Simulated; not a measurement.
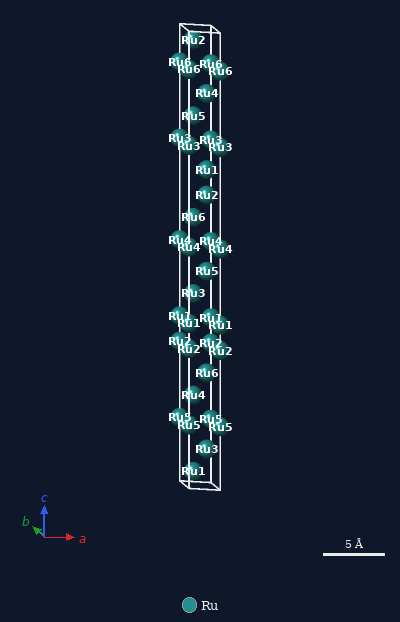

Fig. 1: The input geometry of run 1 (spheres-only view of the cell 3 times as large as that of the calculation, set on its symmetry axes, seen slightly off an axis; atoms are numbered from 1 in the order of the input).

**What a change does: single-point calculation on Ru**

System: Ru (R-3m, 6 atoms in the cell).
Method of run 1: DFT PBEsol, scalar-relativistic, plane waves, PAW, no spin polarisation.

The structure derives from an entry of the Crystallography Open Database. Text and figures count atoms from 1; the logs count them from 0 in places.

Input, run 1:
```yaml
crystal:
  lattice:
    - [1.88442368, -1.88442368, 0.0]
    - [1.88442368, 0.0, -1.88442368]
    - [8.7939771735, 6.9095534935, 6.9095534935]
  atoms:
    - { symbol: Ru, position: [0.6388944444, 0.6388944444, 0.0833166667] }
    - { symbol: Ru, position: [-0.30555, -0.30555, 0.91665] }
    - { symbol: Ru, position: [0.2500055556, 0.2500055556, 0.2499833333] }
    - { symbol: Ru, position: [0.4722277778, 0.4722277778, 0.5833166667] }
    - { symbol: Ru, position: [-0.1388833333, -0.1388833333, 0.41665] }
    - { symbol: Ru, position: [0.0833388889, 0.0833388889, 0.7499833333] }
basis:
  ecutwfc: 420
kpoints:
  mp_grid: { grid: [19, 19, 4] }
hamiltonian:
  xc: pbesol
scf:
  occupations: { method: gaussian, width: 0.15 }
output:
  forces: true
  stress: true
  eigenvalues: true
```

Command:
```bash
dft run input.yaml --threads 2 --pin off --max-ram 4096MiB --backend cpu --events-out ev --progress --plain --runs-dir out
```

Hardware: 2 threads of Arm Neoverse V2, 24 GiB of memory available, shared host.

Output, shortened to warnings, some set-up lines, iterations and results (run 1):
```
Warning: crystal.symmetry: narrowed to the stabiliser of the k-point mesh — unitary ops 12 → 4; excluded 8 operations that carry a point of the 19×19×4 mesh (shift [0, 0, 0]) off the mesh (the run samples exactly the mesh kpoints.mp_grid names, as under crystal.symmetry.detect: false, and its converged state has the mesh's symmetry, not the crystal's; ε∞, the Born charges and the force constants …
Basis set: ecut = 420 eV, 1603 PW (Γ), exchange–correlation on 36×36×180 points (8 copies of the dense FFT grid, shifted against one another)
Symmetry: 4 space group operations
k-points: 390 of 1444
Initial density: superposition of atomic densities (neutral atoms: chi_scale 0, normalization atom), corrected by the library's trained network
[...]
SCF iter   1: F=—  HF=-34897.403479 eV  |F-HF|=—  |Δ(HF+E_count)|=         —  Δρ=1.71e-2  dr2=1.24e0  ethr=1.77e-3  ⟨swp⟩=5.0  Hψ=69854  notcnv=0
SCF iter   2: F=—  HF=-34897.374034 eV  |F-HF|=—  |Δ(HF+E_count)|=   2.94e-2  Δρ=8.40e-3  dr2=4.32e-1  ethr=1.29e-3  ⟨swp⟩=1.0  Hψ=26130  notcnv=0
SCF iter   3: F=—  HF=-34897.362178 eV  |F-HF|=—  |Δ(HF+E_count)|=   1.19e-2  Δρ=1.23e-3  dr2=2.06e-2  ethr=4.50e-4  ⟨swp⟩=1.0  Hψ=21868  notcnv=0
SCF iter   4: F=—  HF=-34897.361451 eV  |F-HF|=—  |Δ(HF+E_count)|=   7.27e-4  Δρ=3.11e-4  dr2=4.54e-4  ethr=2.14e-5  ⟨swp⟩=1.0  Hψ=21889  notcnv=0
SCF iter   5: F=—  HF=-34897.361448 eV  |F-HF|=—  |Δ(HF+E_count)|=   3.48e-6  Δρ=8.78e-5  dr2=2.98e-5  ethr=4.73e-7  ⟨swp⟩=1.6  Hψ=23491  notcnv=0
SCF iter   6: F=—  HF=-34897.361372 eV  |F-HF|=—  |Δ(HF+E_count)|=   7.57e-5  Δρ=2.05e-5  dr2=3.47e-7  ethr=3.11e-8  ⟨swp⟩=1.9  Hψ=26254  notcnv=0
SCF iter   7: F=-34897.361372 eV  HF=-34897.361372 eV  |F-HF|=7.45e-8  |Δ(HF+E_count)|=   1.33e-8  Δρ=6.73e-6  dr2=8.76e-8  ethr=1.04e-10  ⟨swp⟩=7.2  Hψ=79907  notcnv=0
SCF 1 converged in 7 iterations: F = -34897.361372 eV  dr2 = 8.76e-8
SCF converged after 7 iterations
Free energy (F): -34897.361372 eV
Harris-Foulkes:  -34897.361372 eV  (|F-HF|=7.45e-8)
Internal energy: -34897.297797 eV  (E = F + TS)
E sigma→0 (E₀):  -34897.329584 eV
Entropy (-TS):   -0.063575 eV (-10.596 meV/atom)
Fermi energy:    23.789549 eV
--- Per-component energies (eV) ---
  E_band       = -292.082336
  E_kinetic    = 3094.819667
  E_local      = -7529.627445  (includes V_loc(G=0)·N_el)
  E_nonlocal   = 2072.399911
  E_hartree    = 2421.496751
  E_xc         = -1139.500036
  E_vxc        = -1435.629384  (∫ρ·V_xc dr)
  E_paw        = -20398.391240  (= ΣΔE_a)
  E_vpaw       = -1337.036177  (= ΣTr[D̂ρ^β])
  E_aug_tail   = -0.001298  (compensation charges beyond the density's cutoff)
  E_ewald      = -13420.013883
  E_core_change = 1.519776  (= ΣΔE_core)
  E_smearing   = -0.063575  (= −TS)
  E_closure    = 0.000000  (closes the sum)
  Σ components = -34897.361372   (vs F -34897.361372, Δ=0.00e0)
--- Forces (eV/Å), atoms counted from 1 ---
  atom   1  Ru     1.51852221     1.51853259     1.51853259
  atom   2  Ru    -1.51852221    -1.51853259    -1.51853259
  atom   3  Ru     0.23381630     0.23551531     0.23551531
  atom   4  Ru     0.06628939     0.06868414     0.06868414
  atom   5  Ru    -0.06628939    -0.06868414    -0.06868414
  atom   6  Ru    -0.23381630    -0.23551531    -0.23551531
  max |Σ_I F_I| component: 2.22e-16 eV/Å
--- Stress (GPa, compression-positive) ---
        6.730120       4.349031       4.349031
        4.349031       6.709575       4.381917
        4.349031       4.381917       6.709575
  P = ⅓ Tr σ = 6.7164 GPa (67.164 kbar)
```

For run 2 the input was changed thus:
```diff
-    - [8.7939771735, 6.9095534935, 6.9095534935]
+    - [8.1658359469, 7.5376947202, 6.9095534935]
-    - { symbol: Ru, position: [0.6388944444, 0.6388944444, 0.0833166667] }
-    - { symbol: Ru, position: [-0.30555, -0.30555, 0.91665] }
-    - { symbol: Ru, position: [0.2500055556, 0.2500055556, 0.2499833333] }
-    - { symbol: Ru, position: [0.4722277778, 0.4722277778, 0.5833166667] }
-    - { symbol: Ru, position: [-0.1388833333, -0.1388833333, 0.41665] }
-    - { symbol: Ru, position: [0.0833388889, 0.0833388889, 0.7499833333] }
+    - { symbol: Ru, position: [0.6666666667, 0.6388944444, 0.0833166667] }
+    - { symbol: Ru, position: [0.0, -0.30555, 0.91665] }
+    - { symbol: Ru, position: [0.3333333333, 0.2500055556, 0.2499833333] }
+    - { symbol: Ru, position: [0.6666666667, 0.4722277778, 0.5833166667] }
+    - { symbol: Ru, position: [0.0, -0.1388833333, 0.41665] }
+    - { symbol: Ru, position: [0.3333333333, 0.0833388889, 0.7499833333] }
```

Predict how the results change.

With the same functional and potentials, run 2 lies 73.4 meV per atom lower. The pressure goes from 6.72 to 3.00 GPa. The largest force goes from 2.630 to 1.879 eV/Å. The number of SCF iterations is the same. The irreducible k-points go from 390 to 723. The plane waves at Γ go from 1603 to 1597. On the same kind of shared host run 2 took about 1.8 times as long.

Output, shortened to warnings, some set-up lines, iterations and results (run 2):
```
Basis set: ecut = 420 eV, 1597 PW (Γ), exchange–correlation on 36×36×180 points (8 copies of the dense FFT grid, shifted against one another)
Symmetry: 2 space group operations
k-points: 723 of 1444
Initial density: superposition of atomic densities (neutral atoms: chi_scale 0, normalization atom), corrected by the library's trained network
[...]
SCF iter   1: F=—  HF=-34897.819710 eV  |F-HF|=—  |Δ(HF+E_count)|=         —  Δρ=1.20e-2  dr2=4.23e-1  ethr=1.77e-3  ⟨swp⟩=5.0  Hψ=129748  notcnv=0
SCF iter   2: F=—  HF=-34897.806377 eV  |F-HF|=—  |Δ(HF+E_count)|=   1.33e-2  Δρ=5.67e-3  dr2=1.39e-1  ethr=4.41e-4  ⟨swp⟩=1.0  Hψ=48441  notcnv=0
SCF iter   3: F=—  HF=-34897.801827 eV  |F-HF|=—  |Δ(HF+E_count)|=   4.55e-3  Δρ=8.26e-4  dr2=7.05e-3  ethr=1.45e-4  ⟨swp⟩=1.0  Hψ=40491  notcnv=0
SCF iter   4: F=—  HF=-34897.801604 eV  |F-HF|=—  |Δ(HF+E_count)|=   2.23e-4  Δρ=2.30e-4  dr2=2.23e-4  ethr=7.34e-6  ⟨swp⟩=1.1  Hψ=40551  notcnv=0
SCF iter   5: F=—  HF=-34897.801604 eV  |F-HF|=—  |Δ(HF+E_count)|=   4.74e-7  Δρ=7.10e-5  dr2=1.54e-5  ethr=2.33e-7  ⟨swp⟩=1.9  Hψ=46013  notcnv=0
SCF iter   6: F=—  HF=-34897.801523 eV  |F-HF|=—  |Δ(HF+E_count)|=   8.13e-5  Δρ=1.49e-5  dr2=2.96e-7  ethr=1.60e-8  ⟨swp⟩=2.4  Hψ=59108  notcnv=0
SCF iter   7: F=-34897.801523 eV  HF=-34897.801523 eV  |F-HF|=3.81e-8  |Δ(HF+E_count)|=   1.42e-8  Δρ=4.95e-6  dr2=4.42e-8  ethr=1.04e-10  ⟨swp⟩=6.9  Hψ=134215  notcnv=0
SCF 1 converged in 7 iterations: F = -34897.801523 eV  dr2 = 4.42e-8
SCF converged after 7 iterations
Free energy (F): -34897.801523 eV
Harris-Foulkes:  -34897.801523 eV  (|F-HF|=3.81e-8)
Internal energy: -34897.729009 eV  (E = F + TS)
E sigma→0 (E₀):  -34897.765266 eV
Entropy (-TS):   -0.072514 eV (-12.086 meV/atom)
Fermi energy:    23.765039 eV
--- Per-component energies (eV) ---
  E_band       = -291.639123
  E_kinetic    = 3090.654927
  E_local      = -7481.043023  (includes V_loc(G=0)·N_el)
  E_nonlocal   = 2070.553020
  E_hartree    = 2399.206952
  E_xc         = -1138.788524
  E_vxc        = -1434.679634  (∫ρ·V_xc dr)
  E_paw        = -20397.394167  (= ΣΔE_a)
  E_vpaw       = -1335.536095  (= ΣTr[D̂ρ^β])
  E_aug_tail   = -0.001316  (compensation charges beyond the density's cutoff)
  E_ewald      = -13442.436655
  E_core_change = 1.519776  (= ΣΔE_core)
  E_smearing   = -0.072514  (= −TS)
  E_closure    = -0.000000  (closes the sum)
  Σ components = -34897.801523   (vs F -34897.801523, Δ=0.00e0)
--- Forces (eV/Å), atoms counted from 1 ---
  atom   1  Ru     0.36995134     1.64440343     0.82946395
  atom   2  Ru    -0.36995134    -1.64440343    -0.82946395
  atom   3  Ru    -0.27533650    -0.07858698    -0.02699527
  atom   4  Ru    -0.01086666     0.01350130     0.01234074
  atom   5  Ru     0.01086666    -0.01350130    -0.01234074
  atom   6  Ru     0.27533650     0.07858698     0.02699527
  max |Σ_I F_I| component: 0.00e0 eV/Å
--- Stress (GPa, compression-positive) ---
       -0.965487       0.073542      -1.006023
        0.073542       6.877629       3.904452
       -1.006023       3.904452       3.082960
  P = ⅓ Tr σ = 2.9984 GPa (29.984 kbar)
```

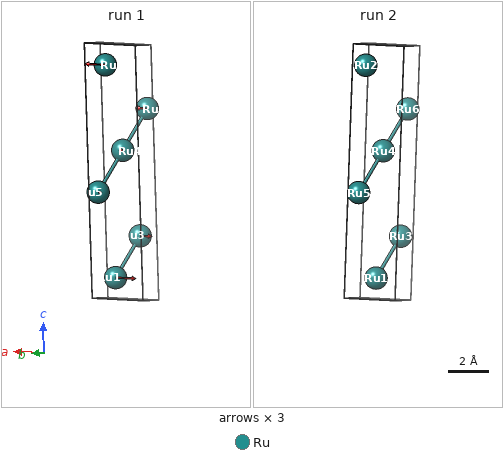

Fig. 2: The two input geometries at one scale (ball-and-stick view of the cell of the calculation, seen at an oblique angle). The red arrows on the first give the shifts of the atoms relative to the cell, with their mean removed, magnified 3 times. The largest moves relative to the cell, 0.37 Å, are those of Ru1 and Ru2. (The mean shift of all atoms is removed.) The drawn cell changes at constant volume: a = b stay at 2.665 Å, c 13.146 → 13.086 Å (−0.5 %), α 84.2° → 86.1°, β 84.2° → 88.1°. Among the contacts that change: Ru1–Ru2 3.440 → 2.809 Å.

The two runs side by side:

| quantity | run 1 | run 2 |
| --- | --- | --- |
| outcome | converged | converged |
| free energy per atom (eV) | −5816.2269 | −5816.3003 |
| energy per atom, smearing taken to zero (eV) | −5816.2216 | −5816.2942 |
| gap on the mesh (eV) | 0.00 | 0.00 |
| pressure (GPa) | 6.72 | 3.00 |
| largest force (eV/Å) | 2.630 | 1.879 |
| SCF iterations | 7 | 7 |
| irreducible k-points | 390 | 723 |
| plane waves at Γ | 1603 | 1597 |
| wall time (shared host) | 35 s | 65 s |

For run 1: Warnings: the k-point mesh lowers the symmetry that the run can use. The cell is under a pressure of 6.7 GPa at this level, so it is not at its equilibrium volume.
